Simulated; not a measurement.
# Geometry relaxation of Cu (part 2 of 2)

Continued. System: Cu (Cmcm, 4 atoms in the cell). Method: DFT PBEsol, scalar-relativistic, plane waves, PAW; cutoff 420 eV, 24×24×6 k-mesh, Gaussian smearing of 0.1 eV. The structure derives from a Materials Project entry. The run did not end well. It belongs to a series of runs on one base structure; here: uniaxial strain along a, b, c and atoms relaxed: -1.5 %.

Geometry of the input (Å; fractional positions):
```
2.4820  0.0000  0.0000
-1.2410  2.1904  0.0000
0.0000  0.0000  8.2661
Cu 0.0000  0.0000  0.0000
Cu 0.3333  0.6667  0.2500
Cu 0.0000  0.0000  0.5000
Cu 0.6667  0.3333  0.7500
```

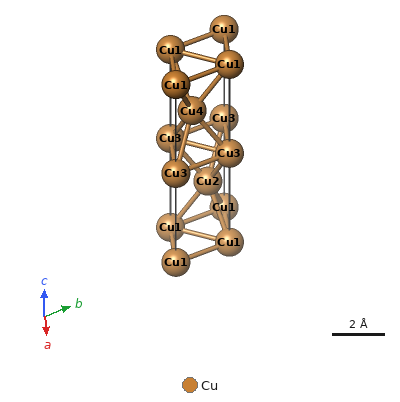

**Figure 1.** The geometry at step 2 of the log (ball-and-stick view of the cell of the calculation, seen at an oblique angle; atoms are numbered from 1 in the order of the input).

### Output, continued
```
SCF iter   1: F=—  HF=-26355.073574 eV  |F-HF|=—  |Δ(HF+E_count)|=         —  Δρ=9.16e-4  dr2=2.14e-4  ethr=2.94e-7  ⟨swp⟩=2.3  Hψ=210087  notcnv=0
preconditioner: auto → Kerker (q_TF=auto, 2.977 Å⁻¹)  [metal: Δε(μ)=0.008 eV  Ē_g=11.203 eV  σ=0.100 eV  W_gap=0.04  n_scr=16 (ndim 8)  ℏωp=36.7 eV  f_vac=0.000  D(μ)=1.08/eV (n_scr^D=4)]
SCF iter   2: F=—  HF=-26355.073521 eV  |F-HF|=—  |Δ(HF+E_count)|=   5.22e-5  Δρ=4.17e-4  dr2=4.73e-5  ethr=2.82e-7  ⟨swp⟩=2.1  Hψ=78017  notcnv=0
SCF iter   3: F=—  HF=-26355.073500 eV  |F-HF|=—  |Δ(HF+E_count)|=   2.16e-5  Δρ=1.78e-4  dr2=1.02e-5  ethr=6.22e-8  ⟨swp⟩=2.1  Hψ=79219  notcnv=0
SCF iter   4: F=—  HF=-26355.073497 eV  |F-HF|=—  |Δ(HF+E_count)|=   2.83e-6  Δρ=4.23e-5  dr2=3.65e-7  ethr=1.34e-8  ⟨swp⟩=2.0  Hψ=78571  notcnv=0
iter 5 did not close the SCF: its close was put off for the readings that it lacked (scf_convergence_deferred on its scf_iter line)
SCF iter   5: F=-26355.073497 eV  HF=-26355.073497 eV  |F-HF|=3.37e-9  |Δ(HF+E_count)|=   8.99e-8  Δρ=5.79e-6  dr2=9.80e-9  ethr=4.80e-10  ⟨swp⟩=2.3  Hψ=84639  notcnv=0
SCF iter   6: F=-26355.073497 eV  HF=-26355.073497 eV  |F-HF|=7.28e-10  |Δ(HF+E_count)|=   1.48e-8  Δρ=1.90e-6  dr2=9.27e-10  ethr=1.29e-11  ⟨swp⟩=2.0  Hψ=153738  notcnv=0
SCF 4 converged in 6 iterations: F = -26355.073497 eV  dr2 = 9.27e-10
  greatest PAW one-centre occupation: 1.000 electrons in one spin orbital (limit 2), on the Cu atom at site 0 (counted from 0), in its partial waves of l = 0
relax step   4: F+E_penalty+E_count = -26355.07349706 eV  Δ(F+E_penalty+E_count) = -3.679e-5 eV  max|allowed force component| = 3.558e-4 eV/Å  Δτ_max = 0.0036 Å  P = +0.912 GPa  Ω = 45.046 Å³  energy of the carried Pulay correction = -8.210e-5 eV  fix = [a, alpha, beta, gamma]  reactions: a +2.799 GPa; gamma -0.101 GPa/rad  (6 SCF iters, dr2 threshold 3.00e-7 eV, accepted)
Crystal: 4 atoms, lattice volume = 45.038 Å³
iter 1 solved again at ethr=3.09e-9 eV; its pass at ethr=3.10e-3 eV (dr2=2.35e-6 eV) is discarded
SCF iter   1: F=—  HF=-26355.073499 eV  |F-HF|=—  |Δ(HF+E_count)|=         —  Δρ=9.10e-5  dr2=2.25e-6  ethr=3.09e-9  ⟨swp⟩=2.3  Hψ=199100  notcnv=0
preconditioner: auto → Kerker (q_TF=auto, 2.977 Å⁻¹)  [metal: Δε(μ)=0.011 eV  Ē_g=11.202 eV  σ=0.100 eV  W_gap=0.06  n_scr=16 (ndim 8)  ℏωp=36.7 eV  f_vac=0.000  D(μ)=1.08/eV (n_scr^D=4)]
SCF iter   2: F=—  HF=-26355.073505 eV  |F-HF|=—  |Δ(HF+E_count)|=   5.18e-6  Δρ=3.59e-5  dr2=3.84e-7  ethr=2.96e-9  ⟨swp⟩=2.6  Hψ=78869  notcnv=0
SCF iter   3: F=—  HF=-26355.073504 eV  |F-HF|=—  |Δ(HF+E_count)|=   1.67e-7  Δρ=1.71e-5  dr2=1.02e-7  ethr=5.05e-10  ⟨swp⟩=2.5  Hψ=85373  notcnv=0
SCF iter   4: F=—  HF=-26355.073504 eV  |F-HF|=—  |Δ(HF+E_count)|=   2.66e-8  Δρ=4.29e-6  dr2=4.07e-9  ethr=1.34e-10  ⟨swp⟩=2.0  Hψ=78037  notcnv=0
iter 5 did not close the SCF: its close was put off for the readings that it lacked (scf_convergence_deferred on its scf_iter line)
SCF iter   5: F=-26355.073504 eV  HF=-26355.073504 eV  |F-HF|=7.28e-12  |Δ(HF+E_count)|=  6.33e-10  Δρ=5.96e-7  dr2=1.13e-10  ethr=5.36e-12  ⟨swp⟩=2.4  Hψ=86373  notcnv=0
SCF iter   6: F=-26355.073504 eV  HF=-26355.073504 eV  |F-HF|=3.27e-11  |Δ(HF+E_count)|=  1.31e-10  Δρ=2.76e-7  dr2=2.24e-11  ethr=1.00e-12  ⟨swp⟩=2.0  Hψ=154719  notcnv=0
SCF 5 converged in 6 iterations: F = -26355.073504 eV  dr2 = 2.24e-11
relax step   5: F+E_penalty+E_count = -26355.07350431 eV  Δ(F+E_penalty+E_count) = -7.245e-6 eV  max|allowed force component| = 3.697e-5 eV/Å  Δτ_max = 0.0003 Å  P = +0.942 GPa  Ω = 45.038 Å³  energy of the carried Pulay correction = -7.585e-5 eV  fix = [a, alpha, beta, gamma]  reactions: a +2.827 GPa; gamma -0.107 GPa/rad  (6 SCF iters, dr2 threshold 3.21e-9 eV, accepted)
Initial wavefunctions: pseudopotential atomic-orbital guess (no wavefunctions were taken with the density)
iter 1 solved again at ethr=1.19e-9 eV; its pass at ethr=3.10e-3 eV (dr2=9.04e-7 eV) is discarded
SCF iter   1: F=—  HF=-26355.073569 eV  |F-HF|=—  |Δ(HF+E_count)|=         —  Δρ=1.45e-4  dr2=1.98e-7  ethr=1.19e-9  ⟨swp⟩=4.2  Hψ=347889  notcnv=0
SCF iter   2: F=—  HF=-26355.073577 eV  |F-HF|=—  |Δ(HF+E_count)|=   7.60e-6  Δρ=7.41e-5  dr2=5.37e-8  ethr=2.61e-10  ⟨swp⟩=1.0  Hψ=53361  notcnv=0
Step cancelled. What follows is not a result of the run: it is the report of the last solve that finished, which converged after 6 SCF iterations.
Free energy (F): -26355.073504 eV
Harris-Foulkes:  -26355.073504 eV  (|F-HF|=3.27e-11)
Internal energy: -26355.068109 eV  (E = F + TS)
E sigma→0 (E₀):  -26355.070807 eV
Entropy (-TS):   -0.005395 eV (-1.349 meV/atom)
Fermi energy:    17.638601 eV
--- Per-component energies (eV) ---
  E_band       = -1374.861963
  E_kinetic    = 1202.897726
  E_local      = -15845.755680  (includes V_loc(G=0)·N_el)
  E_nonlocal   = 1564.112565
  E_hartree    = 6980.528042
  E_xc         = -357.812909
  E_vxc        = -463.834093  (∫ρ·V_xc dr)
  E_paw        = -6503.002971  (= ΣΔE_a)
  E_vpaw       = -1793.339696  (= ΣTr[D̂ρ^β])
  E_aug_tail   = 0.001065  (compensation charges beyond the density's cutoff)
  E_ewald      = -13396.860756
  E_core_change = 0.824809  (= ΣΔE_core)
  E_smearing   = -0.005395  (= −TS)
  E_closure    = -0.000000  (closes the sum)
  Σ components = -26355.073504   (vs F -26355.073504, Δ=0.00e0)
--- Forces (eV/Å), atoms counted from 1 ---
  atom   1  Cu     0.00000000     0.00000000    -0.00000000
  atom   2  Cu     0.00000029     0.00003697    -0.00000000
  atom   3  Cu    -0.00000000     0.00000000    -0.00000000
  atom   4  Cu    -0.00000029    -0.00003697     0.00000000
  max |Σ_I F_I| component: 1.51e-28 eV/Å
--- Stress (GPa, compression-positive) ---
        2.657917       0.078782      -0.000000
        0.078782      -0.078144      -0.000000
       -0.000000      -0.000000      -0.123603
  P = ⅓ Tr σ = 0.8187 GPa (8.187 kbar)
--- Band table (eV; the first three rows and the last of 1160) ---
  k-point 0: bands = ["-94.7346", "-94.7286", "-94.7229", "-94.7169", "-52.3094", "-52.2483", "-52.2431", "-52.2051", "-52.2035", "-52.1976", "-52.1975", "-52.1921", "-52.1910", "-52.1850", "-52.1845", "-52.1815", "7.8159", "9.9818", "9.9871", "12.2311", "14.1769", "14.1825", "14.3761", "14.4061", "14.4404", "14.5450", "14.5490", "14.5755", "14.6323", "14.7347", "14.7593", "15.1822", "15.2833", "15.4749", "15.5137", "15.6328", "15.6861", "15.9558", "15.9720", "16.3281", "21.4998", "30.2066", "30.2067", "38.9826", "39.8963", "40.1631"]
  k-point 1: bands = ["-94.7343", "-94.7294", "-94.7222", "-94.7172", "-52.3072", "-52.2624", "-52.2289", "-52.2048", "-52.2033", "-52.1986", "-52.1983", "-52.1910", "-52.1903", "-52.1852", "-52.1848", "-52.1837", "7.8809", "9.3658", "10.6405", "12.1901", "14.2057", "14.2269", "14.3842", "14.4153", "14.4274", "14.5541", "14.5595", "14.5631", "14.6174", "14.7197", "14.7436", "15.2005", "15.3009", "15.4410", "15.4955", "15.6743", "15.7122", "15.9414", "15.9556", "16.0353", "21.9570", "28.2149", "32.2882", "39.0264", "39.7168", "40.2110"]
  k-point 2: bands = ["-94.7335", "-94.7308", "-94.7207", "-94.7180", "-52.3009", "-52.2777", "-52.2136", "-52.2038", "-52.2025", "-52.2005", "-52.1997", "-52.1902", "-52.1890", "-52.1888", "-52.1861", "-52.1857", "8.0743", "8.8273", "11.2604", "12.0464", "14.2646", "14.3860", "14.4103", "14.4116", "14.4352", "14.5387", "14.5789", "14.5803", "14.5874", "14.6848", "14.7045", "15.2482", "15.3453", "15.3778", "15.4089", "15.4535", "15.7547", "15.7718", "15.9006", "15.9088", "23.0965", "26.3367", "34.4381", "38.7176", "39.1546", "39.6620"]
  k-point 1159: bands = ["-94.7167", "-94.7167", "-94.7097", "-94.7097", "-52.3135", "-52.3135", "-52.3031", "-52.3031", "-52.2388", "-52.2388", "-52.2313", "-52.2313", "-52.2131", "-52.2131", "-52.2087", "-52.2087", "12.5109", "12.5109", "12.6706", "12.6706", "13.1407", "13.1407", "14.1362", "14.1362", "14.6498", "14.6498", "15.0549", "15.0549", "15.3111", "15.3111", "15.7560", "15.7560", "16.0430", "16.0430", "16.1157", "16.1157", "17.6866", "17.6866", "19.0928", "19.0928", "22.9695", "22.9695", "24.8859", "24.8859", "30.7146", "30.7146"]
End of that report.
Error: SIGTERM received: cancelled by the caller after 2 completed SCF iterations
```

### Trajectory as extended XYZ (Å, eV, eV/Å), 5 frames, from step=1 to step=5
```
4
Lattice="2.4820 0.0000 0.0000 -1.2410 2.1904 0.0000 0.0000 0.0000 8.2661" Properties=species:S:1:pos:R:3:forces:R:3 step=1 energy=-26355.07245 pressure_GPa=1.33
Cu    0.0000    0.0000    0.0000    0.0000   0.0000   0.0000
Cu    0.0000    1.4603    2.0665    0.0000  -0.0377   0.0000
Cu    0.0000    0.0000    4.1331    0.0000   0.0000   0.0000
Cu    1.2410    0.7301    6.1996    0.0000   0.0377   0.0000
4
Lattice="2.4820 -0.0004 0.0000 -1.2414 2.1919 0.0000 0.0000 0.0000 8.2669" Properties=species:S:1:pos:R:3:forces:R:3 step=2 energy=-26355.07283 pressure_GPa=1.21
Cu    0.0000    0.0000    0.0000    0.0000   0.0000   0.0000
Cu   -0.0004    1.4561    2.0667   -0.0004  -0.0310   0.0000
Cu    0.0000    0.0000    4.1334    0.0000   0.0000   0.0000
Cu    1.2410    0.7354    6.2002    0.0004   0.0310   0.0000
4
Lattice="2.4820 -0.0016 0.0000 -1.2424 2.1960 0.0000 0.0000 0.0000 8.2543" Properties=species:S:1:pos:R:3:forces:R:3 step=3 energy=-26355.07346 pressure_GPa=1.18
Cu    0.0000    0.0000    0.0000    0.0000   0.0000   0.0000
Cu   -0.0027    1.4333    2.0636    0.0001   0.0073   0.0000
Cu    0.0000    0.0000    4.1272    0.0000   0.0000   0.0000
Cu    1.2423    0.7612    6.1908   -0.0001  -0.0073   0.0000
4
Lattice="2.4820 -0.0019 0.0000 -1.2427 2.1972 0.0000 0.0000 0.0000 8.2635" Properties=species:S:1:pos:R:3:forces:R:3 step=4 energy=-26355.07350 pressure_GPa=0.91
Cu    0.0000    0.0000    0.0000    0.0000   0.0000   0.0000
Cu   -0.0031    1.4376    2.0659   -0.0001   0.0004   0.0000
Cu    0.0000    0.0000    4.1318    0.0000   0.0000   0.0000
Cu    1.2424    0.7578    6.1977    0.0001  -0.0004   0.0000
4
Lattice="2.4820 -0.0018 0.0000 -1.2426 2.1970 0.0000 0.0000 0.0000 8.2628" Properties=species:S:1:pos:R:3:forces:R:3 step=5 energy=-26355.07350 pressure_GPa=0.94
Cu    0.0000    0.0000    0.0000    0.0000   0.0000   0.0000
Cu   -0.0030    1.4377    2.0657    0.0000   0.0000   0.0000
Cu    0.0000    0.0000    4.1314    0.0000   0.0000   0.0000
Cu    1.2424    0.7575    6.1971    0.0000   0.0000   0.0000
```

### Outcome

| quantity | value |
| --- | --- |
| outcome | stopped at the time limit |
| space group (tolerance 0.01 Å) | Cmcm (63) |
| final cell | a = 2.482 Å, b = 2.524 Å, c = 8.263 Å, α = 90.00°, β = 90.00°, γ = 119.53° |
| hardware | 1 thread of Arm Neoverse V1, 24 GiB of memory available, shared host |
| wall time | 11 min |
| peak memory | 1.7 GiB |

The run was cut off by its time limit, so the output is incomplete.
